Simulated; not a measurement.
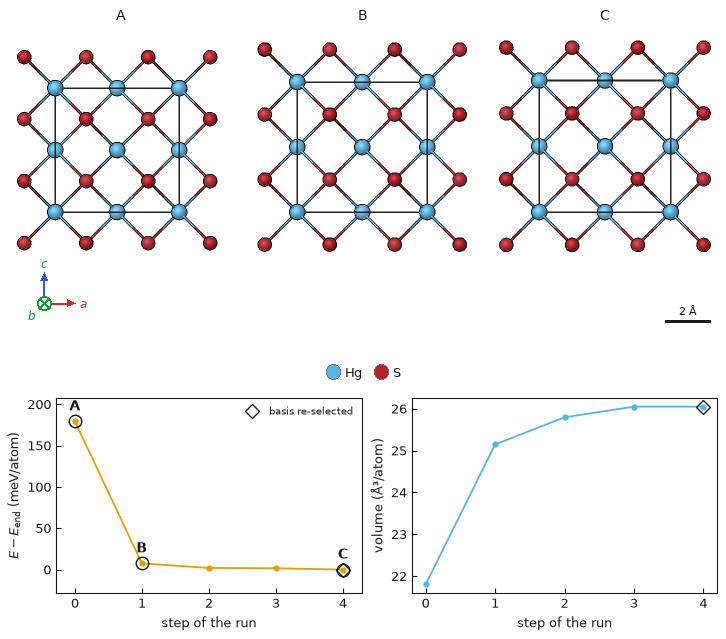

Frames of a relaxation of solid HgS (a generated structure, set up in F-43m) (coarse preliminary run), marked on the history of the run. The picture is a ball-and-stick view of the conventional cell (4 times the calculation's cell), seen along the b axis. Lengths and directions refer to the drawn axes.

Case: Se → S, Zn → Hg on all its sites, cell and atoms relaxed.

These are results of DFT r2SCAN, scalar-relativistic, plane waves, PAW, not measurements.

The input:
```yaml
crystal:
  lattice:
    - [0.0, 2.7935750592, 2.7935750592]
    - [2.7935750592, 0.0, 2.7935750592]
    - [2.7935750592, 2.7935750592, 0.0]
  atoms:
    - { symbol: Hg, position: [0.0, 0.0, 0.0] }
    - { symbol: S, position: [0.75, 0.75, 0.75] }
basis:
  ecutwfc: 500
kpoints:
  mp_grid: { grid: [6, 6, 6] }
hamiltonian:
  xc: r2scan
scf:
  occupations: { method: gaussian, width: 0.1 }
output:
  forces: true
  stress: true
  eigenvalues: true
relax:
  adjacent_minimum: "off"
  f_tol: 0.05
  max_steps: 60
  cell: { stress_tol: 0.5 }
```

Command:
```bash
dft run input.yaml --threads 1 --pin off --max-ram 2560MiB --backend cpu --events-out ev --progress --plain --runs-dir out
```

> What happens along the run?

The atoms keep their places relative to the cell (all moves are under 0.005 Å). The drawn cell changes as follows: a = b = c 5.587 → 5.929 Å (+6.1 %); the volume changes by +19.5 %. Near-neighbour distances that change, for instance: Hg1–S2 2.419 → 2.567 Å. The space group stays F-43m (No. 216). Over 3 accepted moves (4 points after the start) the energy falls by 179 meV per atom. All forces vanish by symmetry, so only the cell relaxes. The pressure goes from 16.00 to 0.02 GPa. At 1 point the geometry stayed and the basis and grid were re-selected for the new cell (energy shift of 1.6 meV per atom at most each time). The run took 35 s on 1 thread of AMD EPYC 7571, with other jobs on the host, peak memory 0.52 GiB. From step 0 to 1: volume +15.3 %, energy −172 meV per atom. From step 1 to 4: volume +3.6 %, energy −7.5 meV per atom.
